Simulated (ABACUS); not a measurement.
## Run report: ZrO2, geometry relaxation (part 3 of 3)

The same run, continued: ZrO2 (Fm-3m, 3 atoms in the cell); Kohn-Sham DFT of a periodic cell, PBE, SG15 ONCV 1.2 PBE, no spin polarisation (ABACUS 3.10.1); cutoff 1360.57 eV, 8×8×8 k-mesh, fermi-dirac of 0.05 eV. The structure derives from a Materials Project entry.

**Output, continued**
```
----------------------------------------------------------
 E_KohnSham     -159.2085517400      -2166.1434739924
 E_Harris       -159.0175776868      -2163.5451386984
 E_Fermi        1.0034047601         13.6520221379
----------------------------------------------------------

[... 6 further cycles ...]
 LCAO ALGORITHM --------------- ION=   3  ELEC=   8--------------------------------

 Density error is 0.000000005871
----------------------------------------------------------
     Energy           Rydberg                 eV
----------------------------------------------------------
 E_KohnSham     -159.2087585290      -2166.1462875007
 E_KS(sigma->0) -159.2087585290      -2166.1462875007
 E_Harris       -159.2087584205      -2166.1462860249
 E_band         -5.0828500088        -69.1557221997
 E_one_elec     -26.6358159112       -362.3988672709
 E_Hartree      27.7091199193        377.0019174684
 E_xc           -26.0347817597       -354.2213781186
 E_Ewald        -134.2472807775      -1826.5279595796
 E_entropy(-TS) -0.0000000000        -0.0000000000
 E_descf        0.0000000000         0.0000000000
 E_exx          0.0000000000         0.0000000000
 E_Fermi        1.0143489313         13.8009252256
----------------------------------------------------------

 charge density convergence is achieved
 final etot is -2166.14628750069 eV
 EFERMI = 13.80092522563 eV

 STATE ENERGY(eV) AND OCCUPATIONS    NSPIN == 1
 1/29 kpoint (Cartesian) = 0.00000 0.00000 0.00000 (940 pws)
       1     -36.474498       0.003906
       2     -14.278033       0.003906
       3     -14.278033       0.003906
       4     -14.278033       0.003906
       5      -6.228064       0.003906
       6      -3.733292       0.003906
       7       6.701658       0.003906
       8       6.701658       0.003906
       9       6.701658       0.003906
      10      11.320517       0.003906
      11      11.320517       0.003906
      12      11.320517       0.003906
      13      15.082327       0.000000
      14      15.082327       0.000000
      15      18.760161       0.000000
      16      20.897414       0.000000

 2/29 kpoint (Cartesian) = 0.02440 0.02440 0.02440 (948 pws)
       1     -36.468461       0.031250
       2     -14.376658       0.031250
       3     -14.287433       0.031250
       4     -14.287433       0.031250
       5      -6.024702       0.031250
       6      -3.883965       0.031250
       7       6.848801       0.031250
       8       6.848801       0.031250
       9       7.108311       0.031250
      10      10.954377       0.031250
      11      11.043388       0.031250
      12      11.043388       0.031250
      13      15.357068       0.000000
      14      15.357068       0.000000
      15      19.177832       0.000000
      16      20.447785       0.000000

 3/29 kpoint (Cartesian) = 0.04880 0.04880 0.04880 (944 pws)
       1     -36.453860       0.031250
       2     -14.600796       0.031250
       3     -14.309945       0.031250
       4     -14.309945       0.031250
       5      -5.578553       0.031250
       6      -4.160623       0.031250
       7       7.211861       0.031250
       8       7.211861       0.031250
       9       8.070500       0.031250
      10      10.226841       0.031250
      11      10.559555       0.031250
      12      10.559555       0.031250
      13      15.749173       0.000000
      14      15.749173       0.000000
      15      18.609234       0.000000
      16      20.284103       0.000000

 4/29 kpoint (Cartesian) = 0.07319 0.07319 0.07319 (951 pws)
       1     -36.439245       0.031250
       2     -14.808263       0.031250
       3     -14.332288       0.031250
       4     -14.332288       0.031250
       5      -5.301009       0.031250
       6      -4.214085       0.031250
       7       7.570649       0.031250
       8       7.570649       0.031250
       9       8.990434       0.031250
      10       9.629083       0.031250
      11      10.271404       0.031250
      12      10.271404       0.031250
      13      15.786718       0.000000
      14      15.786718       0.000000
      15      17.870510       0.000000
      16      20.073218       0.000000

 5/29 kpoint (Cartesian) = 0.09759 0.09759 0.09759 (948 pws)
       1     -36.433209       0.015625
       2     -14.889897       0.015625
       3     -14.341500       0.015625
       4     -14.341500       0.015625
       5      -5.275722       0.015625
       6      -4.131052       0.015625
       7       7.708339       0.015625
       8       7.708339       0.015625
       9       9.346665       0.015625
      10       9.389540       0.015625
      11      10.213691       0.015625
      12      10.213691       0.015625
      13      15.693791       0.000000
      14      15.693791       0.000000
      15      17.726789       0.000000
      16      20.046222       0.000000

 6/29 kpoint (Cartesian) = 0.00000 0.00000 0.04880 (945 pws)
       1     -36.466452       0.023438
       2     -14.387465       0.023438
       3     -14.301452       0.023438
       4     -14.301452       0.023438
       5      -5.952067       0.023438
       6      -3.937587       0.023438
       7       6.880742       0.023438
       8       6.880742       0.023438
       9       7.302051       0.023438
      10      10.142006       0.023438
      11      11.349778       0.023438
      12      11.349778       0.023438
      13      15.247883       0.000000
      14      15.538793       0.000000
      15      19.425762       0.000000
      16      20.390081       0.000000

[... levels at 23 further k points ...]

 correction force for each atom along direction 1 is 0.000000
 correction force for each atom along direction 2 is 0.000000
 correction force for each atom along direction 3 is 0.000000
------------------------------------------------------------------------------------------
 TOTAL-FORCE (eV/Angstrom)
------------------------------------------------------------------------------------------
                       Zr1         0.0000000000         0.0000000000         0.0000000000
                        O1         0.0000000000         0.0000000000         0.0000000000
                        O2         0.0000000000         0.0000000000         0.0000000000
------------------------------------------------------------------------------------------

----------------------------------------------------------------
 TOTAL-STRESS (KBAR)
----------------------------------------------------------------
        -0.2704532421         0.0000000000         0.0000000000
         0.0000000000        -0.2704532421        -0.0000000000
         0.0000000000        -0.0000000000        -0.2704532421
----------------------------------------------------------------
 TOTAL-PRESSURE: -0.270453 KBAR

 Largest gradient in force is 0.000000 eV/A.
 Threshold is 0.010000 eV/A.

 Largest gradient in stress is 0.270453 kbar.
 Threshold is 1.000000 kbar.

 Relaxation is converged!

 --------------------------------------------
 !FINAL_ETOT_IS -2166.1462875006859576 eV
 --------------------------------------------
```

**File mulliken.txt**
```
 2
CALCULATE THE MULLIkEN ANALYSIS FOR EACH ATOM
 Total charge:	24
Decomposed Mulliken populations
0                             Zeta of Zr              Spin 1
s                                      0              1.9742
s                                      1              0.3896
s                                      2             -0.0273
SUM OVER M+Zeta                                       2.3364

pz                                     0              1.9558
px                                     0              1.9543
py                                     0              1.9566
SUM OVER M                                            5.8667
pz                                     1              0.1764
px                                     1              0.1745
py                                     1              0.1639
SUM OVER M                                            0.5147
SUM OVER M+Zeta                                       6.3814

dz^2                                   0              0.2752
dxz                                    0              0.4346
dyz                                    0              0.4123
dx^2-y^2                               0              0.1042
dxy                                    0              0.4136
SUM OVER M                                            1.6399
dz^2                                   1             -0.0588
dxz                                    1             -0.0511
dyz                                    1             -0.1079
dx^2-y^2                               1             -0.0357
dxy                                    1             -0.0420
SUM OVER M                                           -0.2956
SUM OVER M+Zeta                                       1.3444

fz^3                                   0              0.0729
fxz^2                                  0              0.0653
fyz^2                                  0              0.0659
fzx^2-zy^2                             0              0.0367
fxyz                                   0              0.1603
fx^3-3*xy^2                            0              0.0485
f3yx^2-y^3                             0              0.0506
SUM OVER M                                            0.5001
SUM OVER M+Zeta                                       0.5001

SUM OVER M+Zeta+L                                    10.5624

Total Charge on atom:                 Zr             10.5624


1                              Zeta of O              Spin 1
s                                      0              1.8317
s                                      1              0.0197
SUM OVER M+Zeta                                       1.8514

pz                                     0              1.5710
px                                     0              1.6342
py                                     0              1.6271
SUM OVER M                                            4.8324
pz                                     1              0.0061
px                                     1             -0.0043
py                                     1             -0.0018
SUM OVER M                                            0.0000
SUM OVER M+Zeta                                       4.8324

dz^2                                   0              0.0069
dxz                                    0              0.0079
dyz                                    0              0.0075
dx^2-y^2                               0              0.0032
dxy                                    0              0.0097
SUM OVER M                                            0.0351
SUM OVER M+Zeta                                       0.0351

SUM OVER M+Zeta+L                                     6.7188

Total Charge on atom:                  O              6.7188


2                              Zeta of O              Spin 1
s                                      0              1.8317
s                                      1              0.0197
SUM OVER M+Zeta                                       1.8514

pz                                     0              1.5710
px                                     0              1.6342
py                                     0              1.6271
SUM OVER M                                            4.8324
pz                                     1              0.0061
px                                     1             -0.0043
py                                     1             -0.0018
SUM OVER M                                            0.0000
SUM OVER M+Zeta                                       4.8324

dz^2                                   0              0.0069
dxz                                    0              0.0079
dyz                                    0              0.0075
dx^2-y^2                               0              0.0032
dxy                                    0              0.0097
SUM OVER M                                            0.0351
SUM OVER M+Zeta                                       0.0351

SUM OVER M+Zeta+L                                     6.7188

Total Charge on atom:                  O              6.7188
```

**Trajectory as extended XYZ (Å, eV, eV/Å), 3 frames, from step=0 to step=2**
```
3
Lattice="0.0000 2.5451 2.5451 2.5451 0.0000 2.5451 2.5451 2.5451 0.0000" Properties=species:S:1:pos:R:3:forces:R:3 step=0 energy=-2166.13699 pressure_GPa=4.72
Zr    0.0000    0.0000    0.0000    0.0000   0.0000   0.0000
O     3.8176    3.8176    3.8176    0.0000   0.0000   0.0000
O     1.2725    1.2725    1.2725    0.0000   0.0000   0.0000
3
Lattice="0.0000 2.5863 2.5863 2.5863 0.0000 2.5863 2.5863 2.5863 -0.0000" Properties=species:S:1:pos:R:3:forces:R:3 step=1 energy=-2166.12643 pressure_GPa=-6.33
Zr    0.0000    0.0000    0.0000    0.0000   0.0000   0.0000
O     3.8794    3.8794    3.8794    0.0000   0.0000   0.0000
O     1.2931    1.2931    1.2931    0.0000   0.0000   0.0000
3
Lattice="0.0000 2.5617 2.5617 2.5617 -0.0000 2.5617 2.5617 2.5617 -0.0000" Properties=species:S:1:pos:R:3:forces:R:3 step=2 energy=-2166.14629 pressure_GPa=-0.03
Zr    0.0000    0.0000    0.0000    0.0000   0.0000   0.0000
O     3.8425    3.8425    3.8425    0.0000   0.0000   0.0000
O     1.2808    1.2808    1.2808    0.0000   0.0000   0.0000
```

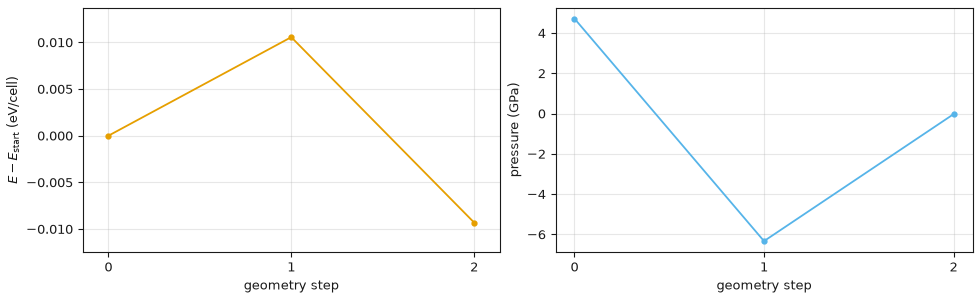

Fig. 1: Progress of the relaxation, step by step (steps are counted from 0).

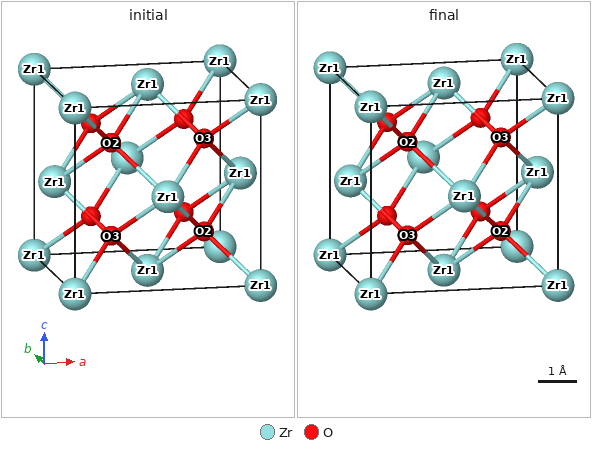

Fig. 2: Before (left) and after (right) the relaxation, at one scale (ball-and-stick view of the cell 4 times as large as that of the calculation, set on its symmetry axes, seen slightly off an axis). Over 2 geometry steps the energy falls by 9.3 meV per cell of the calculation. All forces vanish by symmetry, so only the cell relaxes. Pressure: 4.72 GPa at the start and −0.03 GPa at the end. The atoms keep their places relative to the cell (all moves are under 0.005 Å). Cell: a = b = c 5.090 → 5.123 Å (+0.7 %). Volume +2.0 %. Distances before and after: Zr1–O2 2.204 → 2.218 Å. The space group stays Fm-3m (No. 225). (Atoms are counted from 1 in the order of the input.)

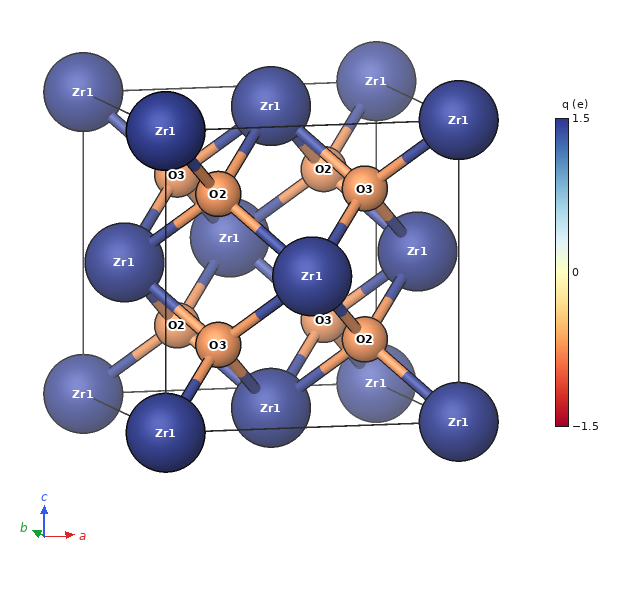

Fig. 3: Mulliken charges, as the colour of each atom (ball-and-stick view of the cell 4 times as large as that of the calculation, set on its symmetry axes, seen slightly off an axis; atoms are numbered from 1 in the order of the input). By element: Zr +1.44 and O −0.72 e.

The run was set up as follows.

**The input**
```
INPUT_PARAMETERS
suffix              ZrO2
calculation         cell-relax
basis_type          lcao
pseudo_dir          ./
orbital_dir         ./
symmetry            1
dft_functional      pbe
ecutwfc             100
pseudo_rcut         10
nspin               1
nbands              16
ks_solver           genelpa
smearing_method     fd
smearing_sigma      0.00367493
scf_thr             1e-07
scf_nmax            100
mixing_type         broyden
mixing_beta         0.7
cal_force           1
cal_stress          1
out_mul             1
relax_nmax          60
force_thr_ev        0.01
relax_method        cg
out_stru            1
stress_thr          1
```

**File STRU**
```
ATOMIC_SPECIES
Zr 91.2240 Zr_ONCV_PBE-1.2.upf
O 15.9990 O_ONCV_PBE-1.2.upf

NUMERICAL_ORBITAL
Zr_confined-atom_8au_3s2p2d1f.orb
O_confined-atom_6au_2s2p1d.orb

LATTICE_CONSTANT
1.8897261246

LATTICE_VECTORS
0.0000000000 2.5450727058 2.5450727058
2.5450727058 0.0000000000 2.5450727058
2.5450727058 2.5450727058 0.0000000000

ATOMIC_POSITIONS
Direct

Zr
0.0
1
0.0000000000 0.0000000000 0.0000000000 1 1 1

O
0.0
2
0.7500000000 0.7500000000 0.7500000000 1 1 1
0.2500000000 0.2500000000 0.2500000000 1 1 1
```

**File KPT**
```
K_POINTS
0
Gamma
8 8 8 0 0 0
```

Run as:
```bash
OMP_NUM_THREADS=1 mpirun -np 4 abacus > log
```

**Summary**

| quantity | value |
| --- | --- |
| outcome | converged |
| space group (tolerance 0.01 Å) | Fm-3m (225) |
| electrons treated | 24 |
| free energy | −2166.1463 eV |
| Fermi energy | 13.801 eV |
| pressure | −0.03 GPa |
| final volume | 33.62 Å³ |
| largest force (length of the vector) at the end | under 0.001 eV/Å |
| final cell | a = 3.623 Å, b = 3.623 Å, c = 3.623 Å, α = 60.00°, β = 60.00°, γ = 60.00° |
| hardware | 4 threads of AMD EPYC (Zen 5), 16 GiB of memory available, shared host |

**Notes**

Points of doubt noted for this run: home made orbitals.
